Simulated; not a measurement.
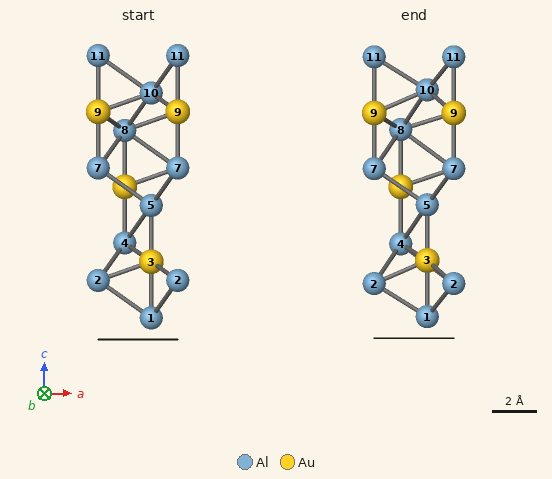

The structure of a slab of composition Al8Au3 (cut from the Fm-3m phase) before (left) and after (right) a relaxation, at one scale.

Style: ball-and-stick. Shown: the cell of the calculation, outlined in the plane, without the vacuum, along the b axis.

Case: (1 1 1) slab, atoms relaxed. The slab is the (1 1 1) face of Al2Au.

The calculation used DFT PBEsol, scalar-relativistic, plane waves, PAW. Settings: plane-wave cutoff 420 eV; k-point mesh 9 × 9 × 1; occupations gaussian; smearing width 0.1 eV; no spin polarisation; dipole correction; atoms relaxed in a fixed cell; force threshold 0.02 eV/Å; at most 60 steps.

> What changed between the two?

After 4 geometry steps the energy has fallen by 99.3 meV per cell of the calculation. Largest force component: 0.41 eV/Å at the start, 0.0026 eV/Å at the end. The largest moves relative to the structure's centre, 0.14 Å, are those of Al atoms. By element the largest moves are Al 0.14 Å, Au 0.06 Å. The cell stays as it was. Some distances before and after: Al–Al 3.001 → 2.888 Å, Al–Au 2.599 → 2.674 Å, Al–Al 3.001 → 3.061 Å, Al–Au 2.599 → 2.644 Å. Bond angles that change, for instance: Al–Al–Al 90.0° → 94.6°, Au–Al–Au 109.5° → 105.1°, Au–Al–Au 109.5° → 107.3°. The run took roughly 2.3 core-minutes on a shared host.
